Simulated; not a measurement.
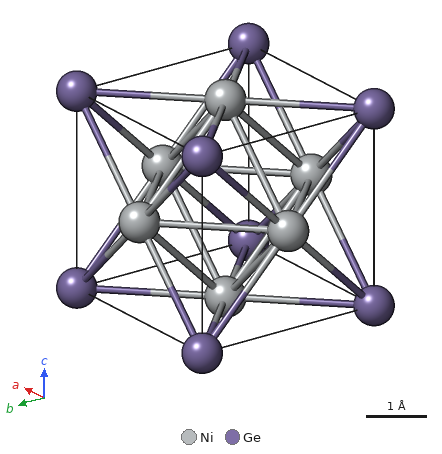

A ball-and-stick rendering, viewed from a general direction. The simulation cell is drawn as a box.

Input
```yaml
crystal:
  lattice:
    - [3.594047811, 0.0, 0.0]
    - [0.0, 3.594047811, 0.0]
    - [0.0, 0.0, 3.594047811]
  atoms:
    - { symbol: Ni, position: [0.5, 0.0, 0.5] }
    - { symbol: Ni, position: [0.0, 0.5, 0.5] }
    - { symbol: Ni, position: [0.5, 0.5, 0.0] }
    - { symbol: Ge, position: [0.0, 0.0, 0.0] }
basis:
  ecutwfc: 420
kpoints:
  mp_grid: { grid: [12, 12, 12] }
hamiltonian:
  xc: pbesol
scf:
  occupations: { method: gaussian, width: 0.1 }
output:
  forces: true
  stress: true
  eigenvalues: true
```
Run as:
```sh
dft run input.yaml --threads 1 --pin off --max-ram 2560MiB --backend cpu --events-out ev --progress --plain --runs-dir out
```

All computed values are from the program, DFT PBEsol, scalar-relativistic, plane waves, PAW. Settings: a basis cut at 420 eV, k-grid 12×12×12, Gaussian smearing of 0.1 eV, no spin polarisation (a spin-restricted run, not always the ground state).

Question: Is it conducting or gapped at this level?

Answer: No gap: in this calculation bands cross the Fermi level.

Question: What is the computed pressure?

Answer: The computed pressure is -11.1 GPa (stretched: it would shrink).

The model was built from a structure listed in the Materials Project. The cell was then strained or its atoms displaced on purpose. A calculation with the program used it as input.

At this level of theory the cell isn't at rest (stretched, at -11 GPa), so its distances can differ from those at equilibrium, the more so the softer the solid.

A run of the PBEsol single point behind this (4 atoms in its input) took 18 s of wall time on one thread of Arm Neoverse N1, with a peak memory of 0.4 GiB. The host was shared with other jobs. The program was a development build.
